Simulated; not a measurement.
# Run report: RbBr, geometry relaxation

The run: geometry relaxation of RbBr (2 atoms in the cell). Method and program: DFT PBE, scalar-relativistic, plane waves, PAW, no spin polarisation.

The structure derives from a Materials Project entry.

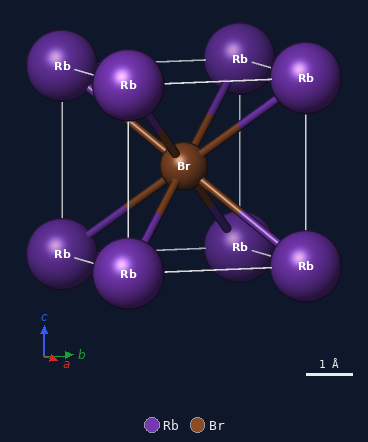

Fig. 1: The input geometry (ball-and-stick view of the cell of the calculation, seen slightly off an axis). Near neighbours in the crystal (not all of them lie inside the picture): Rb has 8 Br at 3.57 Å; Br has 8 Rb at 3.57 Å.

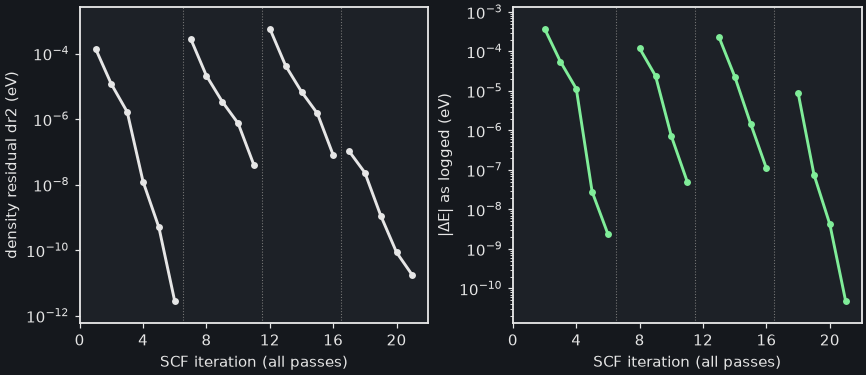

Fig. 2: Convergence of the self-consistent field: density residual dr2 and size of the energy change against the SCF iteration. The dotted lines part the SCF passes of the relaxation: geometry steps, rejected trials and re-solves on a re-selected basis. The passes take 6, 5, 5 and 5 iterations.

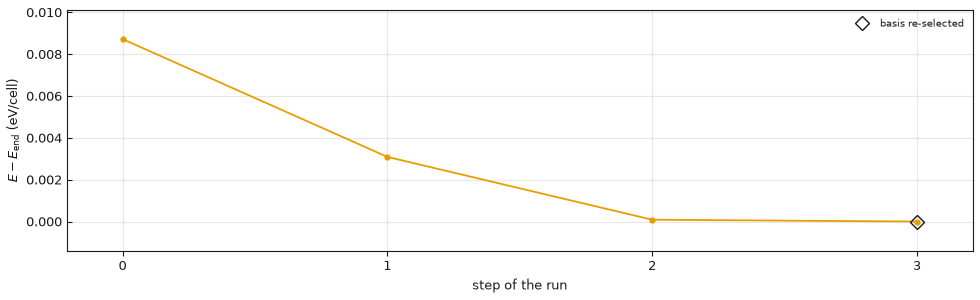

Fig. 3: Progress of the relaxation, step by step (the first geometry is step 0 here and step 1 in the log).

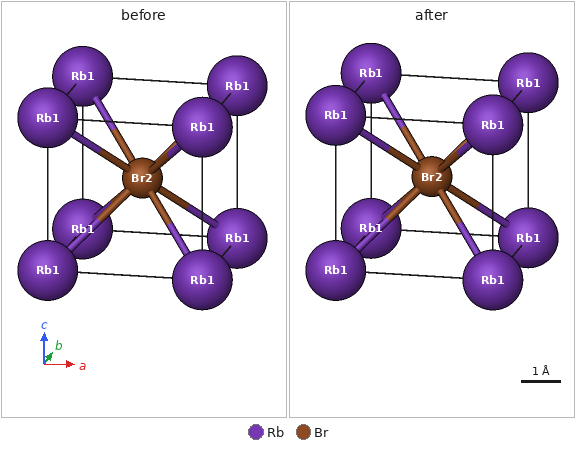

Fig. 4: Before (left) and after (right) the relaxation, at one scale (ball-and-stick view of the cell of the calculation, seen slightly off an axis). After 2 geometry steps the energy has fallen by 8.6 meV per cell of the calculation. All forces vanish by symmetry, so only the cell relaxes. The pressure goes from 0.80 to 0.04 GPa. The atoms keep their places relative to the cell (all moves are under 0.005 Å). The volume changes by +4.9 %, with a = b = c 4.126 → 4.193 Å (+1.6 %). Among the contacts that change: Rb1–Br2 3.573 → 3.631 Å. The space group stays Pm-3m (No. 221). A last SCF at the same geometry on a re-selected plane-wave basis shifts the energy by −0.1 meV per cell of the calculation. (Atoms are counted from 1 in the order of the input.)

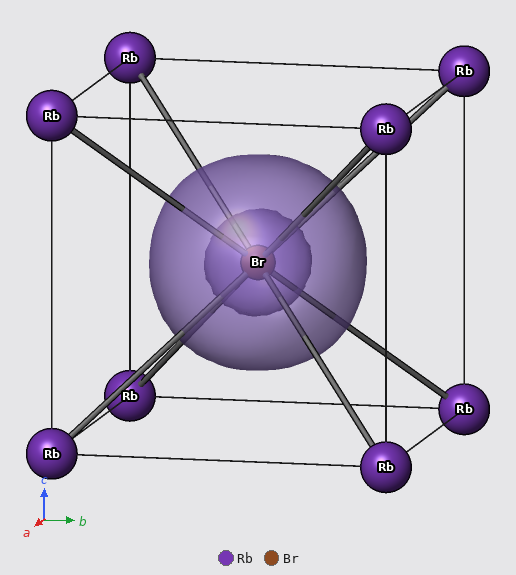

Fig. 5: Isosurface of the ELF at 0.75 (purple), seen slightly off an axis. Only the valence region is drawn (cores and ρ < 0.01 e/Å³ removed). Sticks mark near contacts. The outline is the cell set on symmetry axes. Along the contacts the grid gives the following. Rb–Br (3.63 Å): the ELF is about 0.05 at the midpoint (two separate closed shells). In a PAW calculation such maps are meaningful between the atoms, not at the nuclei.

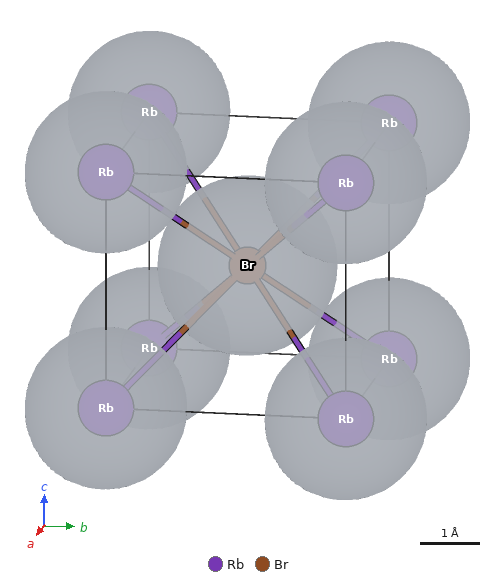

Fig. 6: Isosurface of the valence pseudo-density at 0.1 e/Å³ (grey), seen slightly off an axis. Sticks mark near contacts. The outline is the cell set on symmetry axes. At this value the density breaks into separate islands; it holds about 90 % of the electrons treated as valence (semicore included). It is pinched off along the Rb–Br (3.63 Å) contacts. On the grid the lowest density along these lines, outside the cores, is 0.05 e/Å³ (Rb–Br, 3.63 Å).

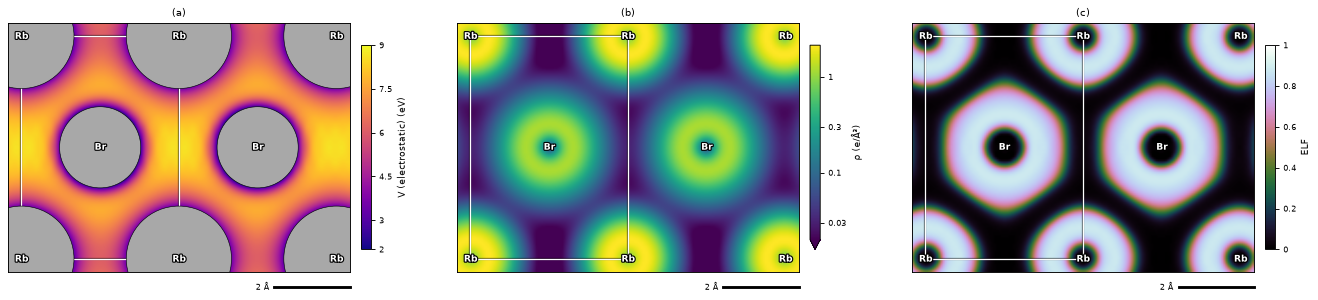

Fig. 7: (a) electrostatic potential energy of an electron; (b) valence pseudo-density; (c) ELF on the (11̄0) plane of the conventional cell. Grey discs, where drawn, cover atomic cores. The section cuts through Rb and Br sites. Away from the nuclei the density in this plane falls to 0.01 e/Å³ at its lowest. The strong features right at Rb lie inside the PAW spheres (semicore, d or f shells) and say nothing about bonding. Outside the cores the potential energy rises away from the atoms and is highest about 1.9 Å from the nearest atoms; outside the discs it spans about 6 eV, and its zero is arbitrary.

These pictures come from the run below.

Input
```yaml
crystal:
  lattice:
    - [4.1260773, 0.0, 0.0]
    - [0.0, 4.1260773, 0.0]
    - [0.0, 0.0, 4.1260773]
  atoms:
    - { symbol: Rb, position: [0.0, 0.0, 0.0] }
    - { symbol: Br, position: [0.5, 0.5, 0.5] }
basis:
  ecutwfc: 420
kpoints:
  mp_grid: { grid: [6, 6, 6] }
hamiltonian:
  xc: pbe
scf:
  occupations: { method: gaussian, width: 0.02 }
output:
  forces: true
  stress: true
  eigenvalues: true
  write_density: true
  write_potential: true
  elf: true
  volumetric_format: npy
relax:
  adjacent_minimum: "off"
  f_tol: 0.005
  max_steps: 80
  cell: { stress_tol: 0.05 }
```

Launch command:
```bash
dft run input.yaml --threads 1 --pin off --max-ram 2560MiB --backend cpu --events-out ev --progress --plain --runs-dir out
```

Log
```
Engine: dft, aarch64-unknown-linux-gnu
Pseudopotentials: kind: paw
Pseudopotential: Rb, paw, valence charge 9, recommended cutoff 420 eV (normal), Rb.paw
Pseudopotential: Br, paw, valence charge 7, recommended cutoff 420 eV (normal), Br.paw
Functional definition: PBE
  parameter kappa = 0.804
  parameter beta = 0.06672455060314922
  exchange = pbe_x(kappa = kappa, mu = beta*pi^2/3)
  correlation = pbe_c(beta = beta)
Crystal: 2 atoms, lattice volume = 70.244 Å³
Basis set: ecut = 420 eV, 1357 PW (Γ), exchange–correlation on 60×60×60 points (8 copies of the dense FFT grid, shifted against one another)
Bands: 12, of which v1, the nominal top of the filled ones, is band 8 counted from 1 (7 counted from 0)
Symmetry: 48 space group operations
Space group: Pm-3m (ITA 221), of the structure as read, at distance tolerance 4.1e-5 Å
k-points: 20 of 216
Non-local potential: Rb, projectors of the file, l = 0: 3, l = 1: 2, l = 2: 2
Non-local potential: Br, projectors of the file, l = 0: 2, l = 1: 2, l = 2: 2
PAW form: soft (Blöchl's): semilocal exchange-correlation on the pseudo side does not see the compensation charge
PAW one-centre angular grid: Rb, 110 points (default); XC on 64 Gauss nodes
PAW one-centre angular grid: Br, 110 points (default); XC on 64 Gauss nodes
Initial density: superposition of atomic densities (neutral atoms: chi_scale 0, normalization atom), corrected by the library's trained network
Initial wavefunctions: pseudopotential atomic-orbital guess
Functional: x = pbe(κ = 0.804, μ = 0.2195149727645171), c = pbe(β = 0.06672455060314922)
SCF iter   1: F=—  HF=-6053.951130 eV  |F-HF|=—  |Δ(HF+E_count)|=         —  Δρ=3.87e-4  dr2=1.42e-4  ethr=1.77e-3  ⟨swp⟩=8.8  Hψ=1732  notcnv=0
preconditioner: auto → none  [insulator: Δε(μ)=4.079 eV  Ē_g=13.424 eV  σ=0.020 eV  W_gap=1.00  n_scr=6 (ndim 8)  ℏωp=16.6 eV  f_vac=0.000  D(μ)=0.00/eV (n_scr^D=0)  ε∞_Penn≈2.5]
SCF iter   2: F=—  HF=-6053.951507 eV  |F-HF|=—  |Δ(HF+E_count)|=   3.77e-4  Δρ=1.49e-4  dr2=1.17e-5  ethr=8.85e-7  ⟨swp⟩=3.8  Hψ=796  notcnv=0
SCF iter   3: F=—  HF=-6053.951562 eV  |F-HF|=—  |Δ(HF+E_count)|=   5.51e-5  Δρ=5.75e-5  dr2=1.66e-6  ethr=7.34e-8  ⟨swp⟩=2.0  Hψ=381  notcnv=0
iter 4 did not close the SCF: its close was put off for the readings that it lacked (scf_convergence_deferred on its scf_iter line)
SCF iter   4: F=-6053.951574 eV  HF=-6053.951574 eV  |F-HF|=2.43e-8  |Δ(HF+E_count)|=   1.14e-5  Δρ=3.97e-6  dr2=1.24e-8  ethr=1.04e-8  ⟨swp⟩=2.0  Hψ=380  notcnv=0
iter 5 did not close the SCF: its close was put off for the readings that it lacked (scf_convergence_deferred on its scf_iter line)
SCF iter   5: F=-6053.951574 eV  HF=-6053.951574 eV  |F-HF|=2.23e-9  |Δ(HF+E_count)|=   2.80e-8  Δρ=1.27e-6  dr2=4.95e-10  ethr=7.75e-11  ⟨swp⟩=2.1  Hψ=400  notcnv=0
SCF iter   6: F=-6053.951574 eV  HF=-6053.951574 eV  |F-HF|=2.73e-12  |Δ(HF+E_count)|=   2.36e-9  Δρ=6.82e-8  dr2=2.76e-12  ethr=3.09e-12  ⟨swp⟩=5.8  Hψ=1363  notcnv=0
SCF 1 converged in 6 iterations: F = -6053.951574 eV  dr2 = 2.76e-12
  greatest PAW one-centre occupation: 0.973 electrons in one spin orbital (limit 2), on the Rb atom at site 0 (counted from 0), in its partial waves of l = 0
relax step   1: F+E_penalty+E_count = -6053.95157380 eV  Δ(F+E_penalty+E_count) = +0.000e0 eV  max|allowed force component| = 5.341e-30 eV/Å  Δτ_max = 0.0000 Å  P = +0.803 GPa  Ω = 70.244 Å³  (6 SCF iters, accepted)
Crystal: 2 atoms, lattice volume = 71.695 Å³
Basis set: ecut = 420 eV, 1365 PW (Γ), exchange–correlation on 60×60×60 points (8 copies of the dense FFT grid, shifted against one another)
Initial density: handed on by an earlier stage of this run
Initial wavefunctions: those handed on with the density
iter 1 solved again at ethr=1.88e-6 eV; its pass at ethr=3.10e-3 eV (dr2=3.01e-4 eV) is discarded
SCF iter   1: F=—  HF=-6053.957349 eV  |F-HF|=—  |Δ(HF+E_count)|=         —  Δρ=3.67e-4  dr2=2.87e-4  ethr=1.88e-6  ⟨swp⟩=3.4  Hψ=1953  notcnv=0
preconditioner: auto → none  [insulator: Δε(μ)=4.035 eV  Ē_g=13.383 eV  σ=0.020 eV  W_gap=1.00  n_scr=6 (ndim 8)  ℏωp=16.4 eV  f_vac=0.000  D(μ)=0.00/eV (n_scr^D=0)  ε∞_Penn≈2.5]
SCF iter   2: F=—  HF=-6053.957230 eV  |F-HF|=—  |Δ(HF+E_count)|=   1.19e-4  Δρ=1.82e-4  dr2=2.10e-5  ethr=1.79e-6  ⟨swp⟩=3.0  Hψ=388  notcnv=0
SCF iter   3: F=—  HF=-6053.957206 eV  |F-HF|=—  |Δ(HF+E_count)|=   2.41e-5  Δρ=7.42e-5  dr2=3.41e-6  ethr=1.32e-7  ⟨swp⟩=2.0  Hψ=380  notcnv=0
SCF iter   4: F=—  HF=-6053.957206 eV  |F-HF|=—  |Δ(HF+E_count)|=   7.15e-7  Δρ=3.11e-5  dr2=7.42e-7  ethr=2.13e-8  ⟨swp⟩=1.8  Hψ=292  notcnv=0
SCF iter   5: F=-6053.957206 eV  HF=-6053.957206 eV  |F-HF|=1.01e-8  |Δ(HF+E_count)|=   5.06e-8  Δρ=7.49e-6  dr2=3.92e-8  ethr=1.25e-9  ⟨swp⟩=11.2  Hψ=1945  notcnv=0
SCF 2 converged in 5 iterations: F = -6053.957206 eV  dr2 = 3.92e-8
relax step   2: F+E_penalty+E_count = -6053.95720637 eV  Δ(F+E_penalty+E_count) = -5.633e-3 eV  max|allowed force component| = 1.282e-30 eV/Å  Δτ_max = 0.0000 Å  P = +0.458 GPa  Ω = 71.695 Å³  energy of the carried Pulay correction = -4.430e-5 eV  (5 SCF iters, dr2 threshold 2.00e-7 eV, accepted)
Crystal: 2 atoms, lattice volume = 73.713 Å³
Basis set: ecut = 420 eV, 1419 PW (Γ), exchange–correlation on 60×60×60 points (8 copies of the dense FFT grid, shifted against one another)
iter 1 solved again at ethr=3.21e-6 eV; its pass at ethr=3.10e-3 eV (dr2=5.14e-4 eV) is discarded
SCF iter   1: F=—  HF=-6053.960464 eV  |F-HF|=—  |Δ(HF+E_count)|=         —  Δρ=5.11e-4  dr2=5.76e-4  ethr=3.21e-6  ⟨swp⟩=2.6  Hψ=1955  notcnv=0
preconditioner: auto → none  [insulator: Δε(μ)=3.955 eV  Ē_g=13.324 eV  σ=0.020 eV  W_gap=1.00  n_scr=6 (ndim 8)  ℏωp=16.2 eV  f_vac=0.001  D(μ)=0.00/eV (n_scr^D=0)  ε∞_Penn≈2.5]
SCF iter   2: F=—  HF=-6053.960231 eV  |F-HF|=—  |Δ(HF+E_count)|=   2.34e-4  Δρ=2.53e-4  dr2=4.23e-5  ethr=3.21e-6  ⟨swp⟩=2.9  Hψ=386  notcnv=0
SCF iter   3: F=—  HF=-6053.960208 eV  |F-HF|=—  |Δ(HF+E_count)|=   2.30e-5  Δρ=1.03e-4  dr2=6.85e-6  ethr=2.64e-7  ⟨swp⟩=2.1  Hψ=386  notcnv=0
SCF iter   4: F=—  HF=-6053.960209 eV  |F-HF|=—  |Δ(HF+E_count)|=   1.49e-6  Δρ=4.30e-5  dr2=1.49e-6  ethr=4.28e-8  ⟨swp⟩=1.9  Hψ=306  notcnv=0
SCF iter   5: F=-6053.960209 eV  HF=-6053.960209 eV  |F-HF|=2.09e-8  |Δ(HF+E_count)|=   1.09e-7  Δρ=1.04e-5  dr2=7.97e-8  ethr=1.25e-9  ⟨swp⟩=8.2  Hψ=1890  notcnv=0
SCF 3 converged in 5 iterations: F = -6053.960209 eV  dr2 = 7.97e-8
relax step   3: F+E_penalty+E_count = -6053.96020914 eV  Δ(F+E_penalty+E_count) = -3.003e-3 eV  max|allowed force component| = 2.383e-30 eV/Å  Δτ_max = 0.0000 Å  P = +0.040 GPa  Ω = 73.713 Å³  energy of the carried Pulay correction = -1.045e-4 eV  (5 SCF iters, dr2 threshold 2.00e-7 eV, accepted)
Initial wavefunctions: pseudopotential atomic-orbital guess (no wavefunctions were taken with the density)
iter 1 solved again at ethr=4.91e-6 eV; its pass at ethr=3.10e-3 eV (dr2=7.86e-4 eV) is discarded
SCF iter   1: F=—  HF=-6053.960305 eV  |F-HF|=—  |Δ(HF+E_count)|=         —  Δρ=1.77e-5  dr2=1.05e-7  ethr=4.91e-6  ⟨swp⟩=2.9  Hψ=2302  notcnv=0
eigensolver tolerance schedule: the retry pair's looser diagonalisation over-reported the residual by 7460.31 of it (diagonalisation noise at an unbounded share of the residual, at the tolerance the schedule requests for it); recorded, not acted on — ethr = c·dr2/N_el stays at c = 1.0e-1
preconditioner: auto → none  [insulator: Δε(μ)=3.926 eV  Ē_g=13.317 eV  σ=0.020 eV  W_gap=1.00  n_scr=6 (ndim 8)  ℏωp=16.2 eV  f_vac=0.000  D(μ)=0.00/eV (n_scr^D=0)  ε∞_Penn≈2.5]
SCF iter   2: F=—  HF=-6053.960296 eV  |F-HF|=—  |Δ(HF+E_count)|=   8.87e-6  Δρ=9.04e-6  dr2=2.31e-8  ethr=6.58e-10  ⟨swp⟩=3.9  Hψ=625  notcnv=0
SCF iter   3: F=—  HF=-6053.960296 eV  |F-HF|=—  |Δ(HF+E_count)|=   7.58e-8  Δρ=1.89e-6  dr2=1.13e-9  ethr=1.44e-10  ⟨swp⟩=2.0  Hψ=380  notcnv=0
SCF iter   4: F=—  HF=-6053.960296 eV  |F-HF|=—  |Δ(HF+E_count)|=   4.21e-9  Δρ=5.59e-7  dr2=8.50e-11  ethr=7.04e-12  ⟨swp⟩=2.0  Hψ=380  notcnv=0
SCF iter   5: F=-6053.960296 eV  HF=-6053.960296 eV  |F-HF|=1.36e-11  |Δ(HF+E_count)|=  4.73e-11  Δρ=1.67e-7  dr2=1.71e-11  ethr=1.00e-12  ⟨swp⟩=7.5  Hψ=1306  notcnv=0
SCF 4 converged in 5 iterations: F = -6053.960296 eV  dr2 = 1.71e-11
relax step   4: F+E_penalty+E_count = -6053.96029608 eV  Δ(F+E_penalty+E_count) = -8.694e-5 eV  max|allowed force component| = 9.039e-31 eV/Å  Δτ_max = 0.0000 Å  P = +0.038 GPa  Ω = 73.713 Å³  stress off target by 3.81e-2 GPa  SCF on the basis re-selected at this cell (its energy is not comparable with the rows above)  (5 SCF iters)
basis re-selected at this cell: Δ(F+E_penalty+E_count) = -8.694e-5 eV, ΔP = -0.002 GPa vs the last step (what re-selecting the basis moved, of the pressure what is left beyond the Pulay correction that the steps carried, after the strain that the cell walked since its last selection, with what the two solves' SCF thresholds leave and, on support functions, any second-order correction that the steps lacked; it is no measure of the basis error at this ecutwfc). This SCF's stress stands 3.81e-2 GPa from its target on what of the cell is left free (relax.cell.stress_tol is 5.00e-2 GPa) and its largest allowed force component is 9.04e-31 eV/Å (relax.f_tol is 5.00e-3 eV/Å): within both
SCF converged after 5 iterations
Free energy (F): -6053.960296 eV
Harris-Foulkes:  -6053.960296 eV  (|F-HF|=1.36e-11)
Internal energy: -6053.960296 eV  (E = F + TS)
E sigma→0 (E₀):  -6053.960296 eV
Fermi energy:    4.321026 eV
--- Per-component energies (eV) ---
  E_band       = -97.219181
  E_kinetic    = 326.560092
  E_local      = -735.704138  (includes V_loc(G=0)·N_el)
  E_nonlocal   = 243.193153
  E_hartree    = 179.450943
  E_xc         = -396.028703
  E_vxc        = -241.676755  (∫ρ·V_xc dr)
  E_paw        = -4864.557495  (= ΣΔE_a)
  E_vpaw       = -48.493439  (= ΣTr[D̂ρ^β])
  E_aug_tail   = -0.000001  (compensation charges beyond the density's cutoff)
  E_ewald      = -806.874147
  E_smearing   = -0.000000  (= −TS)
  E_closure    = 0.000000  (closes the sum)
  Σ components = -6053.960296   (vs F -6053.960296, Δ=0.00e0)
--- Forces (eV/Å), atoms counted from 1 ---
  atom   1  Rb     0.00000000    -0.00000000     0.00000000
  atom   2  Br     0.00000000    -0.00000000     0.00000000
  max |Σ_I F_I| component: 1.87e-30 eV/Å
--- Stress (GPa, compression-positive) ---
        0.038128      -0.000000      -0.000000
       -0.000000       0.038128      -0.000000
       -0.000000      -0.000000       0.038128
  P = ⅓ Tr σ = 0.0381 GPa (0.381 kbar)
--- Band table (eV; the first three rows and the last of 20) ---
  k-point 0: bands = ["-22.8225", "-10.1816", "-6.8100", "-6.8100", "-6.8100", "2.2081", "2.2081", "2.2081", "6.2837", "7.9895", "7.9895", "12.1537"]
  k-point 1: bands = ["-22.8184", "-10.1786", "-6.8438", "-6.8003", "-6.8003", "1.7506", "2.1954", "2.1954", "6.9082", "8.1892", "8.5347", "12.0221"]
  k-point 2: bands = ["-22.8102", "-10.1740", "-6.9050", "-6.7806", "-6.7806", "1.0520", "2.1685", "2.1685", "8.1975", "8.7421", "9.5907", "11.9245"]
  k-point 19: bands = ["-22.7762", "-9.9243", "-7.0055", "-7.0055", "-7.0055", "1.1367", "1.1367", "1.1367", "10.4279", "10.4279", "10.4279", "11.4868"]
--- Relaxed structure (3 steps of the walk, 3 accepted, 1 SCFs on fresh bases) ---
  F+E_penalty+E_count = -6053.96029608 eV   max|allowed force component| = 9.039e-31 eV/Å   (the final SCF, on the basis selected at the relaxed cell)
  cell:  # Å, volume = 73.7130 Å³
    - [4.192901051807094, -1.396299209680746e-33, -1.0913603018194335e-33]
    - [-3.6913657267422018e-34, 4.192901051807094, 0.0]
    - [-5.7777898331617076e-34, 0.0, 4.192901051807094]
  atoms:
    - { symbol: Rb, position: [4.952791990769759e-46, 7.29328444307651e-37, -2.9173137769829644e-36] }
    - { symbol: Br, position: [0.5, 0.5, 0.5] }
```

Trajectory as extended XYZ (Å, eV, eV/Å), 4 frames, from step=1 to step=4
```
2
Lattice="4.1261 0.0000 0.0000 0.0000 4.1261 0.0000 0.0000 0.0000 4.1261" Properties=species:S:1:pos:R:3:forces:R:3 step=1 energy=-6053.95157 pressure_GPa=0.80
Rb    0.0000    0.0000    0.0000    0.0000   0.0000   0.0000
Br    2.0630    2.0630    2.0630    0.0000   0.0000   0.0000
2
Lattice="4.1543 0.0000 0.0000 0.0000 4.1543 0.0000 0.0000 0.0000 4.1543" Properties=species:S:1:pos:R:3:forces:R:3 step=2 energy=-6053.95721 pressure_GPa=0.46
Rb    0.0000    0.0000    0.0000    0.0000   0.0000   0.0000
Br    2.0771    2.0771    2.0771    0.0000   0.0000   0.0000
2
Lattice="4.1929 0.0000 0.0000 0.0000 4.1929 0.0000 0.0000 0.0000 4.1929" Properties=species:S:1:pos:R:3:forces:R:3 step=3 energy=-6053.96021 pressure_GPa=0.04
Rb    0.0000    0.0000    0.0000    0.0000   0.0000   0.0000
Br    2.0965    2.0965    2.0965    0.0000   0.0000   0.0000
2
Lattice="4.1929 0.0000 0.0000 0.0000 4.1929 0.0000 0.0000 0.0000 4.1929" Properties=species:S:1:pos:R:3:forces:R:3 step=4 energy=-6053.96030 pressure_GPa=0.04
Rb    0.0000    0.0000    0.0000    0.0000   0.0000   0.0000
Br    2.0965    2.0965    2.0965    0.0000   0.0000   0.0000
```

Key numbers

- outcome: converged
- space group (tolerance 0.01 Å): Pm-3m (221)
- electrons treated: 16
- free energy: −6053.9603 eV
- Fermi energy: 4.321 eV
- gap on the k-point mesh: 3.93 eV
- pressure: 0.04 GPa
- final volume: 73.71 Å³
- largest force (length of the vector) at the end: under 0.001 eV/Å
- final cell: a = 4.193 Å, b = 4.193 Å, c = 4.193 Å, α = 90.00°, β = 90.00°, γ = 90.00°
- hardware: 1 thread of Arm Neoverse V2, 24 GiB of memory available, shared host
- wall time: 4.4 s
- peak memory: 0.3 GiB
